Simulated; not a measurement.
Consider Si₇F (slab).

Input

```
crystal:
  lattice:
    - [3.8417168286, 0.0, 0.0]
    - [-1.9208584143, 3.3270243677, 0.0]
    - [0.0, 0.0, 27.6076844747]
  atoms:
    - { symbol: Si, position: [0.3333333333, 0.6666666667, 0.3078852922] }
    - { symbol: Si, position: [0.0, 0.0, 0.336289962] }
    - { symbol: Si, position: [0.0, 0.0, 0.4215039717] }
    - { symbol: Si, position: [0.6666666667, 0.3333333333, 0.449198829] }
    - { symbol: Si, position: [0.6666666667, 0.3333333333, 0.5365664917] }
    - { symbol: Si, position: [0.3333333333, 0.6666666667, 0.5609824022] }
    - { symbol: Si, position: [0.3333333333, 0.6666666667, 0.6413947961], spin: 1.0 }
    - { symbol: F, position: [0.1930671072, 0.6432572032, 0.6975385847] }
basis:
  ecutwfc: 420
kpoints:
  mp_grid: { grid: [9, 9, 1] }
hamiltonian:
  xc: pbesol
scf:
  occupations: { method: gaussian, width: 0.05 }
output:
  forces: true
  eigenvalues: true
  populations: true
  write_density: true
  write_potential: true
  elf: true
  volumetric_format: npy
magnetization:
  spin_polarized: true
relax:
  adjacent_minimum: "off"
  f_tol: 0.03
  max_steps: 70
  constraints: [{ sites: [0, 1, 2] }]
efield:
  axis: 3
  dipole_correction: true
  ramp_width: 0.04
```

Launched as:

```sh
dft run input.yaml --threads 2 --pin off --max-ram 5120MiB --backend cpu --events-out ev --progress --plain --runs-dir out
```

The fields are those of the run's last geometry, not of the input's.

Relaxed with some atoms or directions held in place (force components of up to 0.6 eV/Å remain); spin-polarised.

Computed with DFT PBEsol, scalar-relativistic, plane waves, PAW.

> What can the converged valence pseudo-density and electron localisation function tell about the bonding?

Si–F (1.61 Å): ρ is about 1.2 e/Å³ halfway; the ELF peaks at about 0.80 between the atoms.
Si–Si (2.35 Å): the density is about 0.54 e/Å³ at the midpoint; the ELF peaks at about 0.95 between the atoms.

> Does the calculation give a band gap?

It is metallic or semimetallic at this level of theory: no gap opens.

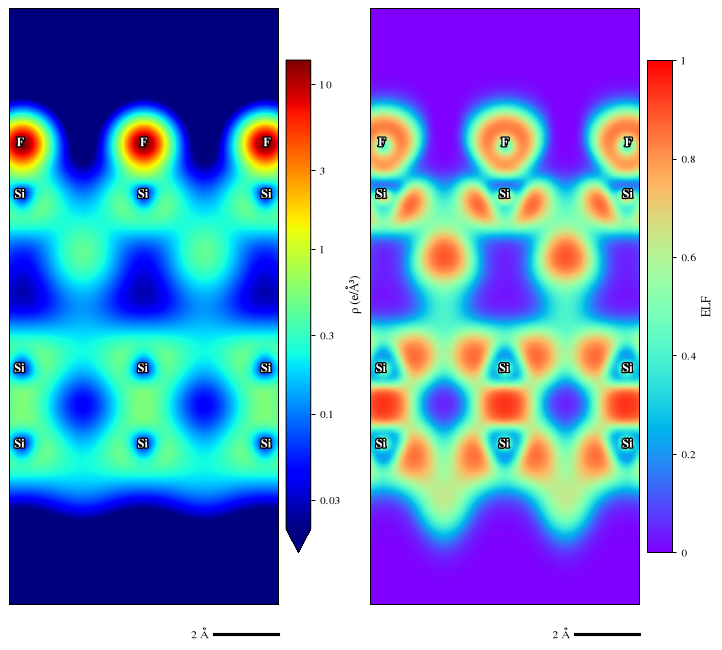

Computed valence pseudo-density and electron localisation function on the (11̄0) plane of the calculation cell, a cut from vacuum to vacuum, in this order. 

The PBEsol relaxation behind this (8 atoms in its input) took 15 min (wall time) on 2 threads of Intel Xeon 6975P-C (Granite Rapids), with a peak memory of 1.2 GiB. The host was shared with other jobs. The program was a development build.
